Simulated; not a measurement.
System: InAs.

```cif
data_structure
_symmetry_space_group_name_H-M 'P 1'
_symmetry_Int_Tables_number 1
_cell_length_a 4.3198
_cell_length_b 4.3198
_cell_length_c 6.4592
_cell_angle_alpha 90.000
_cell_angle_beta 90.000
_cell_angle_gamma 90.000
_cell_volume 120.54
loop_
_atom_site_label
_atom_site_type_symbol
_atom_site_fract_x
_atom_site_fract_y
_atom_site_fract_z
_atom_site_occupancy
In1 In 0.50000 0.50000 0.50000 1
In2 In 0.00000 0.00000 0.00000 1
As1 As 0.00000 0.50000 0.75000 1
As2 As 0.50000 0.00000 0.25000 1
```

Space group I-4m2; started from the measured structure prototype, which need not be the ambient phase; changed on purpose from its base cell (uniaxial x strain +5.7%); computed pressure about −3 GPa in this cell.

Level of theory: DFT, r2SCAN, plane waves, PAW.

Q: What will maps of the valence pseudo-density and electron localisation function show?

A: In–As (2.70 Å): ρ at the midpoint is about 0.37 e/Å³; the ELF peaks at about 0.75 between the atoms, as expected for localised, covalent bonding.

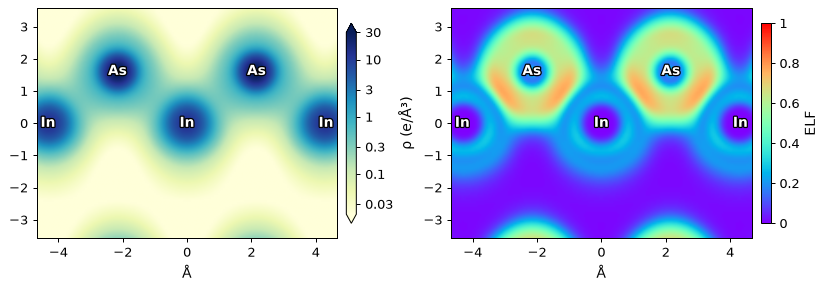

Computed valence pseudo-density and electron localisation function on the (010) plane of the conventional cell, in this order. 

Time and hardware: the r2SCAN single point behind this (2 atoms in its input) took 10 s (wall time) on 4 threads of Arm Neoverse N1, with a peak memory of 0.58 GiB. Command: `dft run input.yaml --threads 4 --pin off --max-ram 3686MiB --backend cpu --events-out ev --progress --plain --runs-dir out`. The host was shared, and the program was a development build.
